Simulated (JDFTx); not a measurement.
**MgO: geometry relaxation (part 1 of 2)**

MgO (Fm-3m, 2 atoms in the cell), computed with Kohn-Sham DFT of a periodic cell, PBE with D3(BJ), PseudoDojo-SR-PBE-0.5-standard, no spin polarisation (JDFTx 1.7.0 (patched build)).

The structure derives from a Materials Project entry.

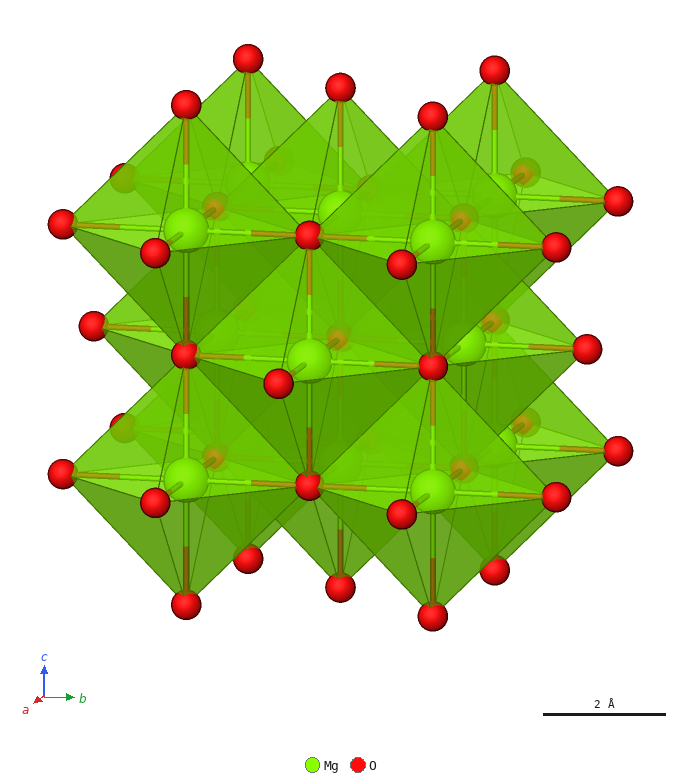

*The input geometry (polyhedral view of the cell 4 times as large as that of the calculation, set on its symmetry axes, seen slightly off an axis; polyhedra are completed across the faces of the cell).*

**Key numbers**

- outcome: converged
- space group (tolerance 0.01 Å): Fm-3m (225)
- electrons treated: 16
- free energy: −2055.9759 eV
- gap on the k-point mesh: 4.81 eV
- pressure: 0.00 GPa
- final volume: 18.60 Å³
- largest force (length of the vector) at the end: under 0.001 eV/Å
- final cell: a = 2.974 Å, b = 2.974 Å, c = 2.974 Å, α = 60.00°, β = 60.00°, γ = 60.00°
- hardware: 1 thread of Intel Xeon (Granite Rapids), 16 GiB of memory available, shared host

**Input file**
```
lattice Face-Centered Cubic 7.9255166303
coords-type Lattice
ion Mg     0.0000000000     0.0000000000     0.0000000000 1
ion O      0.5000000000     0.5000000000     0.5000000000 1

ion-species pseudo/Mg.upf
ion-species pseudo/O.upf
elec-cutoff 42 336
elec-ex-corr gga-PBE
van-der-waals D3BJ
kpoint-folding 11 11 11
elec-smearing Fermi 0.0018374661
elec-n-bands 14
electronic-SCF nIterations 100 energyDiffThreshold 1e-09
electronic-minimize nIterations 30 energyDiffThreshold 1e-7
forces-output-coords Cartesian
lattice-minimize nIterations 40 energyDiffThreshold 1e-6

dump-name run.$VAR
dump End Ecomponents EigStats BandEigs Kpoints Forces Stress ElecDensity Dtot KEdensity
```

Launched with:
```bash
jdftx -c 1 -i MgO.in -o MgO.out
```

**Output**
```
*************** JDFTx 1.7.0 (patched build) ***************

Input parsed successfully to the following command list (including defaults):
[... the input with its defaults ...]

---------- Setting up symmetries ----------

Found 48 point-group symmetries of the bravais lattice
Found 48 space-group symmetries with basis
Applied RMS atom displacement 0 bohrs to make symmetries exact.

---------- Initializing the Grid ----------
R =
[            0      3.96276      3.96276  ]
[      3.96276            0      3.96276  ]
[      3.96276      3.96276            0  ]
unit cell volume = 124.458
G =
[  -0.792779   0.792779   0.792779  ]
[   0.792779  -0.792779   0.792779  ]
[   0.792779   0.792779  -0.792779  ]
Minimum fftbox size, Smin = [  48  48  48  ]
Chosen fftbox size, S = [  48  48  48  ]

---------- Initializing tighter grid for wavefunction operations ----------
R =
[            0      3.96276      3.96276  ]
[      3.96276            0      3.96276  ]
[      3.96276      3.96276            0  ]
unit cell volume = 124.458
G =
[  -0.792779   0.792779   0.792779  ]
[   0.792779  -0.792779   0.792779  ]
[   0.792779   0.792779  -0.792779  ]
Minimum fftbox size, Smin = [  36  36  36  ]
Chosen fftbox size, S = [  36  36  36  ]

---------- Exchange Correlation functional ----------
Initalized PBE GGA exchange.
Initalized PBE GGA correlation.

---------- Setting up pseudopotentials ----------
Width of ionic core gaussian charges (only for fluid interactions / plotting) set to 0

Reading pseudopotential file 'pseudo/Mg.upf':
  'Mg' pseudopotential, 'PBE' functional
  Generated using ONCVPSP code by D. R. Hamann
  10 valence electrons, 3 orbitals, 4 projectors, 1001 radial grid points, with lMax = 1
    2S    l: 0   occupation:  2.0   eigenvalue: -2.934267
    2P    l: 1   occupation:  6.0   eigenvalue: -1.713025
    3S    l: 0   occupation:  2.0   eigenvalue: -0.172924
  Core radius for overlap checks: 1.50 bohrs.

Reading pseudopotential file 'pseudo/O.upf':
  'O' pseudopotential, 'PBE' functional
  Generated using ONCVPSP code by D. R. Hamann
  6 valence electrons, 2 orbitals, 5 projectors, 936 radial grid points, with lMax = 2
    2S    l: 0   occupation:  2.0   eigenvalue: -0.880572
    2P    l: 1   occupation:  4.0   eigenvalue: -0.331869
  Core radius for overlap checks: 1.39 bohrs.

Initialized 2 species with 2 total atoms.

Folded 1 k-points by 11x11x11 to 1331 k-points.

---------- Setting up k-points, bands, fillings ----------
Reduced to 56 k-points under symmetry.
Computing the number of bands and number of electrons
Calculating initial fillings.
nElectrons:  16.000000   nBands: 14   nStates: 56

----- Setting up reduced wavefunction bases (one per k-point) -----
average nbasis = 1617.811 , ideal nbasis = 1618.045

Initializing DFT-D3(BJ) calculator:
	Parameters set for gga-PBE functional
	s6:  1.000  s8:  0.787
	a1:  0.429  a2:  4.441
	Per-atom parameters loaded for:
	Mg:  sqrtQ[a0]:  5.463  Rcov[a0]:  2.362  CN: [ 0.00 0.96 1.95 ]
	 O:  sqrtQ[a0]:  2.594  Rcov[a0]:  1.191  CN: [ 0.00 0.99 1.99 ]

---------- Setting up ewald sum ----------
Optimum gaussian width for ewald sums = 1.799816 bohr.
Real space sum over 1331 unit cells with max indices [  5  5  5  ]
Reciprocal space sum over 2197 terms with max indices [  6  6  6  ]

Computing DFT-D3 correction:
# coordination-number Mg 16.718
# coordination-number O 5.841
# diagonal-C6 Mg 175.56
# diagonal-C6 O 10.37
EvdW_6 =   -0.013286
EvdW_8 =   -0.008550

---------- Allocating electronic variables ----------
Initializing wave functions:  linear combination of atomic orbitals
Note: number of bands (14) exceeds available atomic orbitals (9)
Mg pseudo-atom occupations:   s ( 2 2 )  p ( 6 )
O pseudo-atom occupations:   s ( 2 )  p ( 4 )
	FillingsUpdate:  mu: +0.545437944  nElectrons: 16.000000
LCAOMinimize: Iter:   0  F: -75.4233721810489044  |grad|_K:  6.626e-03  alpha:  1.000e+00
	FillingsUpdate:  mu: +0.453117065  nElectrons: 16.000000
LCAOMinimize: Iter:   1  F: -75.5258906547587117  |grad|_K:  7.729e-04  alpha:  3.572e-01  linmin: -3.142e-01  cgtest:  9.173e-01
LCAOMinimize: Encountered beta<0, resetting CG.
[... 6 lines of inner loops ...]
LCAOMinimize: Iter:   4  F: -75.5271706853290823  |grad|_K:  1.341e-06  alpha:  4.009e-01  linmin: -9.407e-05  cgtest: -6.270e-05
	FillingsUpdate:  mu: +0.445464551  nElectrons: 16.000000
LCAOMinimize: Iter:   5  F: -75.5271706945496817  |grad|_K:  5.421e-08  alpha:  9.337e-01  linmin:  3.304e-04  cgtest: -1.367e-04
LCAOMinimize: Converged (|Delta F|<1.000000e-06 for 2 iters).

--------- Lattice Minimization ---------

Computing DFT-D3 correction:
# coordination-number Mg 16.718
# coordination-number O 5.841
# diagonal-C6 Mg 175.56
# diagonal-C6 O 10.37
EvdW_6 =   -0.013286
EvdW_8 =   -0.008550

-------- Electronic minimization -----------
Will mix electronic density at each iteration.
	FillingsUpdate:  mu: +0.445464551  nElectrons: 16.000000
	FillingsUpdate:  mu: +0.438254085  nElectrons: 16.000000
SCF: Cycle:  0   F: -75.552774371144366   dF: -2.560e-02   |Residual|: 6.026e-02   |deigs|: 1.269e-01
	FillingsUpdate:  mu: +0.433506953  nElectrons: 16.000000
SCF: Cycle:  1   F: -75.555641988158442   dF: -2.868e-03   |Residual|: 1.161e-02   |deigs|: 1.415e-02
	FillingsUpdate:  mu: +0.434881554  nElectrons: 16.000000
SCF: Cycle:  2   F: -75.555689067709494   dF: -4.708e-05   |Residual|: 6.442e-03   |deigs|: 3.184e-03
	FillingsUpdate:  mu: +0.436276855  nElectrons: 16.000000
SCF: Cycle:  3   F: -75.555694127509767   dF: -5.060e-06   |Residual|: 9.427e-04   |deigs|: 1.788e-03
	FillingsUpdate:  mu: +0.436354875  nElectrons: 16.000000
SCF: Cycle:  4   F: -75.555694397786624   dF: -2.703e-07   |Residual|: 2.875e-04   |deigs|: 3.945e-04
	FillingsUpdate:  mu: +0.436412422  nElectrons: 16.000000
SCF: Cycle:  5   F: -75.555694434227263   dF: -3.644e-08   |Residual|: 5.230e-05   |deigs|: 3.215e-04
	FillingsUpdate:  mu: +0.436419158  nElectrons: 16.000000
SCF: Cycle:  6   F: -75.555694436896346   dF: -2.669e-09   |Residual|: 2.569e-05   |deigs|: 2.216e-04
	FillingsUpdate:  mu: +0.436420323  nElectrons: 16.000000
SCF: Cycle:  7   F: -75.555694437269352   dF: -3.730e-10   |Residual|: 1.010e-05   |deigs|: 1.600e-04
	FillingsUpdate:  mu: +0.436419702  nElectrons: 16.000000
SCF: Cycle:  8   F: -75.555694437337166   dF: -6.781e-11   |Residual|: 2.781e-06   |deigs|: 1.274e-04
SCF: Converged (|Delta E|<1.000000e-09 for 2 iters).

Setting wave functions to eigenvectors of Hamiltonian

Computing DFT-D3 correction:
# coordination-number Mg 16.718
# coordination-number O 5.841
# diagonal-C6 Mg 175.56
# diagonal-C6 O 10.37
EvdW_6 =   -0.013286
EvdW_8 =   -0.008550
# Lattice vectors:
R =
[            0      3.96276      3.96276  ]
[      3.96276            0      3.96276  ]
[      3.96276      3.96276            0  ]
unit cell volume = 124.458

# Strain tensor in Cartesian coordinates:
[            0            0            0  ]
[            0            0            0  ]
[            0            0            0  ]

# Stress tensor in Cartesian coordinates [Eh/a0^3]:
[ -4.83887e-05            0            0  ]
[            0 -4.83887e-05            0  ]
[            0            0 -4.83887e-05  ]

# Ionic positions in lattice coordinates:
ion Mg   0.000000000000000   0.000000000000000   0.000000000000000 1
ion O   0.500000000000000   0.500000000000000   0.500000000000000 1

# Forces in Cartesian coordinates:
force Mg   0.000000000000000  -0.000000000000000   0.000000000000000 1
force O   0.000000000000000   0.000000000000000  -0.000000000000000 1

# Energy components:
   Eewald =      -47.5873828450105094
       EH =       20.6554824958470498
     Eloc =      -61.4969154120364436
      Enl =      -20.7168562830477718
     EvdW =       -0.0218353797657380
      Exc =      -12.2547843881506022
 Exc_core =        0.5168401826072114
       KE =       45.3497571922196343
-------------------------------------
     Etot =      -75.5556944373371664
       TS =        0.0000000000000014
-------------------------------------
        F =      -75.5556944373371664

LatticeMinimize: Iter:   0  F: -75.555694437337166  |grad|_K:  2.089e-03

#--- Lowdin population analysis ---
# oxidation-state Mg +1.530
# oxidation-state O -1.374

Computing DFT-D3 correction:
# coordination-number Mg 16.710
# coordination-number O 5.840
# diagonal-C6 Mg 175.56
# diagonal-C6 O 10.37
EvdW_6 =   -0.013276
EvdW_8 =   -0.008543

-------- Electronic minimization -----------
Will mix electronic density at each iteration.
	FillingsUpdate:  mu: +0.436419702  nElectrons: 16.000000
	FillingsUpdate:  mu: +0.435873896  nElectrons: 16.000000
SCF: Cycle:  0   F: -75.555698370723732   dF: +9.307e-08   |Residual|: 5.113e-04   |deigs|: 7.220e-05
	FillingsUpdate:  mu: +0.435818165  nElectrons: 16.000000
SCF: Cycle:  1   F: -75.555698612916160   dF: -2.422e-07   |Residual|: 5.008e-05   |deigs|: 9.953e-05
	FillingsUpdate:  mu: +0.435822198  nElectrons: 16.000000
SCF: Cycle:  2   F: -75.555698615142191   dF: -2.226e-09   |Residual|: 1.590e-05   |deigs|: 3.759e-05
	FillingsUpdate:  mu: +0.435823228  nElectrons: 16.000000
SCF: Cycle:  3   F: -75.555698615420340   dF: -2.781e-10   |Residual|: 4.620e-06   |deigs|: 2.936e-05
	FillingsUpdate:  mu: +0.435823047  nElectrons: 16.000000
SCF: Cycle:  4   F: -75.555698615445436   dF: -2.510e-11   |Residual|: 3.562e-06   |deigs|: 3.257e-05
SCF: Converged (|Delta E|<1.000000e-09 for 2 iters).

Setting wave functions to eigenvectors of Hamiltonian

Computing DFT-D3 correction:
# coordination-number Mg 16.710
# coordination-number O 5.840
# diagonal-C6 Mg 175.56
# diagonal-C6 O 10.37
EvdW_6 =   -0.013276
EvdW_8 =   -0.008543
LatticeMinimize: 	Wolfe criterion not satisfied: alpha: 1  (E-E0)/|gdotd0|: -0.957209  gdotd/gdotd0: 0.914437 (taking cubic step)

Computing DFT-D3 correction:
# coordination-number Mg 16.695
# coordination-number O 5.837
# diagonal-C6 Mg 175.56
# diagonal-C6 O 10.37
EvdW_6 =   -0.013256
EvdW_8 =   -0.008531

-------- Electronic minimization -----------
Will mix electronic density at each iteration.
	FillingsUpdate:  mu: +0.435823047  nElectrons: 16.000000
	FillingsUpdate:  mu: +0.434732156  nElectrons: 16.000000
SCF: Cycle:  0   F: -75.555704883115041   dF: +3.790e-07   |Residual|: 1.026e-03   |deigs|: 3.856e-05
	FillingsUpdate:  mu: +0.434621136  nElectrons: 16.000000
SCF: Cycle:  1   F: -75.555705850612469   dF: -9.675e-07   |Residual|: 1.049e-04   |deigs|: 1.822e-04
	FillingsUpdate:  mu: +0.434629806  nElectrons: 16.000000
SCF: Cycle:  2   F: -75.555705860703796   dF: -1.009e-08   |Residual|: 3.024e-05   |deigs|: 5.687e-05
	FillingsUpdate:  mu: +0.434631753  nElectrons: 16.000000
SCF: Cycle:  3   F: -75.555705861694264   dF: -9.905e-10   |Residual|: 1.095e-05   |deigs|: 4.823e-05
	FillingsUpdate:  mu: +0.434631483  nElectrons: 16.000000
SCF: Cycle:  4   F: -75.555705861771912   dF: -7.765e-11   |Residual|: 8.332e-06   |deigs|: 4.957e-05
SCF: Converged (|Delta E|<1.000000e-09 for 2 iters).

Setting wave functions to eigenvectors of Hamiltonian

Computing DFT-D3 correction:
# coordination-number Mg 16.695
# coordination-number O 5.837
# diagonal-C6 Mg 175.56
# diagonal-C6 O 10.37
EvdW_6 =   -0.013256
EvdW_8 =   -0.008531
# Lattice vectors:
R =
[            0      3.96563      3.96563  ]
[      3.96563            0      3.96563  ]
[      3.96563      3.96563            0  ]
unit cell volume = 124.729

# Strain tensor in Cartesian coordinates:
[  0.000724897            0            0  ]
[            0  0.000724897            0  ]
[            0            0  0.000724897  ]

# Stress tensor in Cartesian coordinates [Eh/a0^3]:
[ -3.59266e-05            0            0  ]
[            0 -3.59266e-05            0  ]
[            0            0 -3.59266e-05  ]
```
